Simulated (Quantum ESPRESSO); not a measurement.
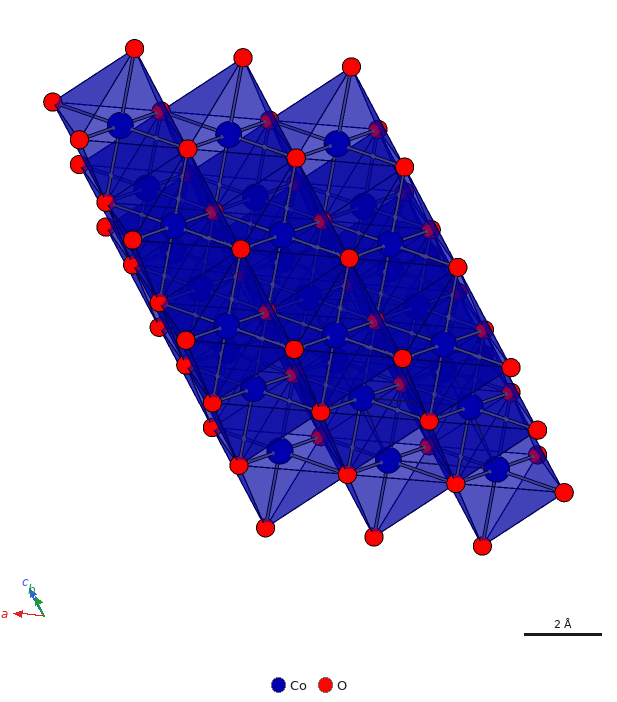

The structure (polyhedral view of the reduced cell, repeated 2 × 2 × 2, seen at an oblique angle; polyhedra are completed across the faces of the cell).

**Electronic-structure run, with input and output: CoO (part 1 of 2)**

- system: CoO (2 atoms in the cell)
- method: Kohn-Sham DFT of a periodic cell, revPBE, DFT+U, PseudoDojo 0.4.1 SR PBE standard (Quantum ESPRESSO 7.5)

The structure derives from a Materials Project entry.

**The program's output**
```
This program is part of the open-source Quantum ESPRESSO suite
     for quantum simulation of materials; please cite
         "P. Giannozzi et al., J. Phys.:Condens. Matter 21 395502 (2009);
         "P. Giannozzi et al., J. Phys.:Condens. Matter 29 465901 (2017);
         "P. Giannozzi et al., J. Chem. Phys. 152 154105 (2020);
          URL
     in publications or presentations arising from this work. More details at

     IMPORTANT: XC functional enforced from input :
     Exchange-correlation= REVPBE
                           (   1   4   4   4   0   0   0)
     Any further DFT definition will be discarded
     Please, verify this is what you really want

     Fixed quantization axis for GGA:     0.577382    0.577382    0.577288
     Message from routine setup:
     using ibrav=0 with symmetry is DISCOURAGED, use correct ibrav instead

     G-vector sticks info
     --------------------
     sticks:   dense  smooth     PW     G-vecs:    dense   smooth      PW
     Sum         683     683    203                11785    11785    1955

     Using Slab Decomposition

     bravais-lattice index     =            0
     lattice parameter (alat)  =       5.6879  a.u.
     unit-cell volume          =     129.2730 (a.u.)^3
     number of atoms/cell      =            2
     number of atomic types    =            2
     number of electrons       =        23.00
     number of Kohn-Sham states=           42
     kinetic-energy cutoff     =      77.0000  Ry
     charge density cutoff     =     308.0000  Ry
     scf convergence threshold =      4.0E-10
     mixing beta               =       0.3000
     number of iterations used =            8  plain     mixing
     Exchange-correlation= REVPBE
                           (   1   4   4   4   0   0   0)
     Noncollinear calculation without spin-orbit

     Hubbard projectors: ortho-atomic
     Hubbard parameters of DFT+U (Dudarev formulation) in eV:
     U(Co-3d) =  4.5000

     Internal variables: lda_plus_u =T, lda_plus_u_kind = 0

     Internal variables: orbital_resolved =F, hub_pot_fix =F, apply_U = F

     celldm(1)=   5.687909  celldm(2)=   0.000000  celldm(3)=   0.000000
     celldm(4)=   0.000000  celldm(5)=   0.000000  celldm(6)=   0.000000

     crystal axes: (cart. coord. in units of alat)
               a(1) = (   0.513342   0.296669   0.805275 )
               a(2) = (  -0.496434   0.294741   0.795530 )
               a(3) = (   0.006784  -0.575649   0.794788 )

     reciprocal axes: (cart. coord. in units 2 pi/alat)
               b(1) = (  0.985333  0.569329  0.403943 )
               b(2) = ( -0.995500  0.572998  0.423508 )
               b(3) = ( -0.001905 -1.150375  0.425020 )

     PseudoPot. # 1 for Co read from file:
     Co.upf
     Pseudo is Norm-conserving + core correction, Zval = 17.0
     Generated using ONCVPSP code by D. R. Hamann
     Using radial grid of 1388 points,  6 beta functions with:
                l(1) =   0
                l(2) =   0
                l(3) =   1
                l(4) =   1
                l(5) =   2
                l(6) =   2

     PseudoPot. # 2 for O  read from file:
     O.upf
     Pseudo is Norm-conserving + core correction, Zval =  6.0
     Generated using ONCVPSP code by D. R. Hamann
     Using radial grid of  936 points,  5 beta functions with:
                l(1) =   0
                l(2) =   0
                l(3) =   1
                l(4) =   1
                l(5) =   2

     atomic species   valence    mass     pseudopotential
     Co               17.00    58.93320     Co( 1.00)
     O                 6.00    15.99900     O ( 1.00)

      2 Sym. Ops., with inversion, found

   Cartesian axes

     site n.     atom                  positions (alat units)
         1        Co     tau(   1) = (   0.0000000   0.0000000   0.0000000  )
         2        O      tau(   2) = (   0.0118455   0.0078805   1.1977967  )

     number of k points=    14  Marzari-Vanderbilt smearing, width (Ry)=  0.0073
                       cart. coord. in units 2pi/alat
        k(    1) = (   0.0000000   0.0000000   0.0000000), wk =   0.0370370
        k(    2) = (  -0.0006351  -0.3834582   0.1416735), wk =   0.0740741
        k(    3) = (  -0.3318332   0.1909995   0.1411694), wk =   0.0740741
        k(    4) = (  -0.3324683  -0.1924587   0.2828429), wk =   0.0740741
        k(    5) = (  -0.3311981   0.5744577  -0.0005041), wk =   0.0740741
        k(    6) = (   0.3284444   0.1897763   0.1346477), wk =   0.0740741
        k(    7) = (   0.3278093  -0.1936819   0.2763211), wk =   0.0740741
        k(    8) = (   0.3290795   0.5732346  -0.0070258), wk =   0.0740741
        k(    9) = (  -0.0033888   0.3807758   0.2758171), wk =   0.0740741
        k(   10) = (  -0.0040239  -0.0026824   0.4174905), wk =   0.0740741
        k(   11) = (  -0.0027537   0.7642340   0.1341436), wk =   0.0740741
        k(   12) = (   0.6602776  -0.0012232  -0.0065217), wk =   0.0740741
        k(   13) = (   0.6596426  -0.3846814   0.1351517), wk =   0.0740741
        k(   14) = (   0.6609127   0.3822351  -0.1481952), wk =   0.0740741

     Dense  grid:    11785 G-vectors     FFT dimensions: (  32,  32,  32)

     Check: negative core charge=   -0.000001
     Generating pointlists ...
     new r_m :   0.2884 (alat units)  1.6407 (a.u.) for type    1
     new r_m :   0.2884 (alat units)  1.6407 (a.u.) for type    2

     Initial potential from superposition of free atoms

     starting charge      22.9997, renormalised to      23.0000

     STARTING HUBBARD OCCUPATIONS:

     ================= HUBBARD OCCUPATIONS ================
     ------------------------ ATOM    1 ------------------------
     Tr[ns(  1)] (up, down, total) =   4.36593  2.63407  7.00000
     eigenvalues:
       0.400  0.400  0.400  0.400  0.400  1.000  1.000  1.000  1.000  1.000
     eigenvectors (columns):
       0.074 -0.025  0.049 -0.296 -0.079 -0.053 -0.217 -0.209 -0.610 -0.035
      -0.134  0.003  0.038 -0.297 -0.072 -0.056 -0.232  0.496 -0.109 -0.037
      -0.042 -0.137  0.115  0.019  0.235  0.109  0.450  0.171 -0.267  0.072
      -0.035 -0.203  0.040  0.055 -0.149 -0.409  0.142  0.000 -0.000 -0.269
       0.000 -0.124 -0.286 -0.056  0.071  0.345  0.000 -0.000  0.000 -0.525
      -0.504  0.139 -0.145  0.556  0.096 -0.036 -0.149 -0.074 -0.418 -0.024
       0.600 -0.045 -0.053  0.493  0.088 -0.048 -0.196 -0.035  0.012 -0.031
       0.113  0.417 -0.359  0.053 -0.674  0.088  0.364 -0.063 -0.162  0.058
       0.117  0.675 -0.134 -0.183  0.494 -0.363  0.126  0.000  0.000 -0.239
      -0.001  0.340  0.782  0.152 -0.195  0.253  0.000  0.000  0.000 -0.384
     occupations, | n_(i1, i2)^(sigma1, sigma2) |:
       0.873  0.000  0.000  0.000  0.000  0.245  0.000  0.000  0.000  0.000
       0.000  0.873  0.000  0.000  0.000  0.000  0.245  0.000  0.000  0.000
       0.000  0.000  0.873  0.000  0.000  0.000  0.000  0.245  0.000  0.000
       0.000  0.000  0.000  0.873  0.000  0.000  0.000  0.000  0.245  0.000
       0.000  0.000  0.000  0.000  0.873  0.000  0.000  0.000  0.000  0.245
       0.245  0.000  0.000  0.000  0.000  0.527  0.000  0.000  0.000  0.000
       0.000  0.245  0.000  0.000  0.000  0.000  0.527  0.000  0.000  0.000
       0.000  0.000  0.245  0.000  0.000  0.000  0.000  0.527  0.000  0.000
       0.000  0.000  0.000  0.245  0.000  0.000  0.000  0.000  0.527  0.000
       0.000  0.000  0.000  0.000  0.245  0.000  0.000  0.000  0.000  0.527
     Atomic magnetic moment mx, my, mz =     1.732145    1.732145    1.731863

     Number of occupied Hubbard levels =    7.0000

 ==============================================================================
     atom number    1 relative position :    0.0000   0.0000   0.0000
     charge :    14.565870  (integrated on a sphere of radius 0.288)
     magnetization :          0.983625    0.983625    0.983465
     magnetization/charge:    0.067529    0.067529    0.067518
     polar coord.: r, theta, phi [deg] :     1.703597   54.740000   45.000000

 ==============================================================================

 ==============================================================================
     atom number    2 relative position :    0.0118   0.0079   1.1978
     charge :     5.423771  (integrated on a sphere of radius 0.288)
     magnetization :          0.027020    0.027020    0.027015
     magnetization/charge:    0.004982    0.004982    0.004981
     polar coord.: r, theta, phi [deg] :     0.046797   54.740000   45.000000

 ==============================================================================

     Atomic wfc used for Hubbard projectors are orthogonalized

     Starting wfcs are   28 randomized atomic wfcs +   14 random wfcs

     Self-consistent Calculation

     iteration #  1     ecut=    77.00 Ry     beta= 0.30
     Davidson diagonalization with overlap
     ethr =  1.00E-02,  avg # of iterations =  5.9

     ================= HUBBARD OCCUPATIONS ================
     ------------------------ ATOM    1 ------------------------
     Tr[ns(  1)] (up, down, total) =   4.41504  2.84572  7.26076
     eigenvalues:
       0.276  0.284  0.559  0.566  0.586  0.997  0.997  0.998  0.998  0.998
     eigenvectors (columns):
      -0.007 -0.001 -0.130 -0.010  0.298  0.024 -0.000 -0.544  0.058 -0.310
       0.228 -0.123 -0.151  0.111 -0.057 -0.441  0.264 -0.157  0.176  0.273
       0.126  0.223 -0.099 -0.169 -0.045 -0.253 -0.466 -0.128 -0.282  0.149
       0.094  0.177  0.129  0.211  0.066 -0.185 -0.292  0.166  0.452 -0.215
       0.170 -0.098  0.199 -0.142  0.086 -0.320  0.166  0.181 -0.277 -0.394
       0.018  0.002  0.356  0.027 -0.813  0.017 -0.000 -0.397  0.043 -0.227
      -0.624  0.336  0.411 -0.304  0.157 -0.323  0.193 -0.114  0.129  0.200
      -0.344 -0.609  0.270  0.461  0.124 -0.184 -0.338 -0.093 -0.206  0.109
      -0.257 -0.484 -0.351 -0.577 -0.180 -0.135 -0.212  0.120  0.330 -0.157
      -0.464  0.266 -0.545  0.388 -0.235 -0.234  0.122  0.132 -0.203 -0.289
     occupations, | n_(i1, i2)^(sigma1, sigma2) |:
       0.910  0.000  0.000  0.002  0.002  0.170  0.000  0.000  0.003  0.004
       0.000  0.867  0.001  0.000  0.030  0.000  0.251  0.003  0.000  0.056
       0.000  0.001  0.869  0.029  0.000  0.000  0.003  0.248  0.056  0.000
       0.002  0.000  0.029  0.884  0.000  0.003  0.000  0.056  0.221  0.001
       0.002  0.030  0.000  0.000  0.884  0.004  0.056  0.000  0.001  0.220
       0.170  0.000  0.000  0.003  0.004  0.670  0.001  0.000  0.006  0.008
       0.000  0.251  0.003  0.000  0.056  0.001  0.512  0.005  0.000  0.108
       0.000  0.003  0.248  0.056  0.000  0.000  0.005  0.519  0.108  0.000
       0.003  0.000  0.056  0.221  0.001  0.006  0.000  0.108  0.572  0.001
       0.004  0.056  0.000  0.001  0.220  0.008  0.108  0.000  0.001  0.574
     Atomic magnetic moment mx, my, mz =     1.569593    1.569586    1.569326

     Number of occupied Hubbard levels =    7.2608

     total energy              =    -338.88583044 Ry
     estimated scf accuracy    <       0.28934660 Ry

     total magnetization       =     1.73     1.73     1.73 Bohr mag/cell
     absolute magnetization    =     3.00 Bohr mag/cell

     iteration #  2     ecut=    77.00 Ry     beta= 0.30
     Davidson diagonalization with overlap
     ethr =  1.26E-03,  avg # of iterations =  2.1

     total energy              =    -338.96656280 Ry
     estimated scf accuracy    <       0.06804689 Ry

     total magnetization       =     1.77     1.77     1.77 Bohr mag/cell
     absolute magnetization    =     3.07 Bohr mag/cell

     iteration #  3     ecut=    77.00 Ry     beta= 0.30
     Davidson diagonalization with overlap
     ethr =  2.96E-04,  avg # of iterations =  3.4

     total energy              =    -338.98912023 Ry
     estimated scf accuracy    <       0.03611370 Ry

     total magnetization       =     1.73     1.73     1.73 Bohr mag/cell
     absolute magnetization    =     3.00 Bohr mag/cell

     iteration #  4     ecut=    77.00 Ry     beta= 0.30
     Davidson diagonalization with overlap
     ethr =  1.57E-04,  avg # of iterations =  1.0

     total energy              =    -338.99546272 Ry
     estimated scf accuracy    <       0.03698925 Ry

     total magnetization       =     1.73     1.73     1.73 Bohr mag/cell
     absolute magnetization    =     3.01 Bohr mag/cell

     iteration #  5     ecut=    77.00 Ry     beta= 0.30
     Davidson diagonalization with overlap
     ethr =  1.57E-04,  avg # of iterations =  1.0

     total energy              =    -339.00777240 Ry
     estimated scf accuracy    <       0.03562534 Ry

     total magnetization       =     1.73     1.73     1.73 Bohr mag/cell
     absolute magnetization    =     3.01 Bohr mag/cell

     iteration #  6     ecut=    77.00 Ry     beta= 0.30
     Davidson diagonalization with overlap
     ethr =  1.55E-04,  avg # of iterations =  1.0

     total energy              =    -339.00413604 Ry
     estimated scf accuracy    <       0.05210203 Ry

     total magnetization       =     1.73     1.73     1.73 Bohr mag/cell
     absolute magnetization    =     3.01 Bohr mag/cell

     iteration #  7     ecut=    77.00 Ry     beta= 0.30
     Davidson diagonalization with overlap
     ethr =  1.55E-04,  avg # of iterations =  1.0

     total energy              =    -339.01038143 Ry
     estimated scf accuracy    <       0.00883557 Ry

     total magnetization       =     1.73     1.73     1.73 Bohr mag/cell
     absolute magnetization    =     3.02 Bohr mag/cell

     iteration #  8     ecut=    77.00 Ry     beta= 0.30
     Davidson diagonalization with overlap
     ethr =  3.84E-05,  avg # of iterations =  1.1

     total energy              =    -339.00996931 Ry
     estimated scf accuracy    <       0.01114628 Ry

     total magnetization       =     1.73     1.73     1.73 Bohr mag/cell
     absolute magnetization    =     3.03 Bohr mag/cell

     iteration #  9     ecut=    77.00 Ry     beta= 0.30
     Davidson diagonalization with overlap
     ethr =  3.84E-05,  avg # of iterations =  1.0

     total energy              =    -339.01101043 Ry
     estimated scf accuracy    <       0.00852065 Ry

     total magnetization       =     1.73     1.73     1.73 Bohr mag/cell
     absolute magnetization    =     3.03 Bohr mag/cell

     iteration # 10     ecut=    77.00 Ry     beta= 0.30
     Davidson diagonalization with overlap
     ethr =  3.70E-05,  avg # of iterations =  1.0

     total energy              =    -339.01283561 Ry
     estimated scf accuracy    <       0.00292298 Ry

     total magnetization       =     1.73     1.73     1.73 Bohr mag/cell
     absolute magnetization    =     3.03 Bohr mag/cell

[... 66 further cycles ...]
     iteration # 77     ecut=    77.00 Ry     beta= 0.30
     Davidson diagonalization with overlap
     ethr =  2.28E-12,  avg # of iterations =  2.0

     total energy              =    -339.01305469 Ry
     estimated scf accuracy    <          5.3E-10 Ry

     total magnetization       =     1.73     1.73     1.73 Bohr mag/cell
     absolute magnetization    =     3.03 Bohr mag/cell

     iteration # 78     ecut=    77.00 Ry     beta= 0.30
     Davidson diagonalization with overlap
     ethr =  2.28E-12,  avg # of iterations =  1.9

     total energy              =    -339.01305470 Ry
     estimated scf accuracy    <          5.1E-10 Ry

     total magnetization       =     1.73     1.73     1.73 Bohr mag/cell
     absolute magnetization    =     3.03 Bohr mag/cell

     iteration # 79     ecut=    77.00 Ry     beta= 0.30
     Davidson diagonalization with overlap
     ethr =  2.20E-12,  avg # of iterations =  2.0

     total energy              =    -339.01305469 Ry
     estimated scf accuracy    <          6.2E-10 Ry

     total magnetization       =     1.73     1.73     1.73 Bohr mag/cell
     absolute magnetization    =     3.03 Bohr mag/cell

     iteration # 80     ecut=    77.00 Ry     beta= 0.30
     Davidson diagonalization with overlap
     ethr =  2.20E-12,  avg # of iterations =  2.0

     total energy              =    -339.01305469 Ry
     estimated scf accuracy    <          5.6E-10 Ry

     total magnetization       =     1.73     1.73     1.73 Bohr mag/cell
     absolute magnetization    =     3.03 Bohr mag/cell

     iteration # 81     ecut=    77.00 Ry     beta= 0.30
     Davidson diagonalization with overlap
     ethr =  2.20E-12,  avg # of iterations =  2.0

     total energy              =    -339.01305470 Ry
     estimated scf accuracy    <          5.4E-10 Ry

     total magnetization       =     1.73     1.73     1.73 Bohr mag/cell
     absolute magnetization    =     3.03 Bohr mag/cell

     iteration # 82     ecut=    77.00 Ry     beta= 0.30
     Davidson diagonalization with overlap
     ethr =  2.20E-12,  avg # of iterations =  2.0

     total energy              =    -339.01305470 Ry
     estimated scf accuracy    <          4.8E-10 Ry

     total magnetization       =     1.73     1.73     1.73 Bohr mag/cell
     absolute magnetization    =     3.03 Bohr mag/cell

     iteration # 83     ecut=    77.00 Ry     beta= 0.30
     Davidson diagonalization with overlap
     ethr =  2.07E-12,  avg # of iterations =  2.0

     total energy              =    -339.01305470 Ry
     estimated scf accuracy    <          4.5E-10 Ry

     total magnetization       =     1.73     1.73     1.73 Bohr mag/cell
     absolute magnetization    =     3.03 Bohr mag/cell

     iteration # 84     ecut=    77.00 Ry     beta= 0.30
     Davidson diagonalization with overlap
     ethr =  1.97E-12,  avg # of iterations =  2.0

     total energy              =    -339.01305470 Ry
     estimated scf accuracy    <          4.3E-10 Ry
```

Run time: the revPBE+U band structure behind this (2 atoms in its input) took 4 min (wall time) on one thread of AMD EPYC 7R43 (Zen 3). The host was shared with other jobs.
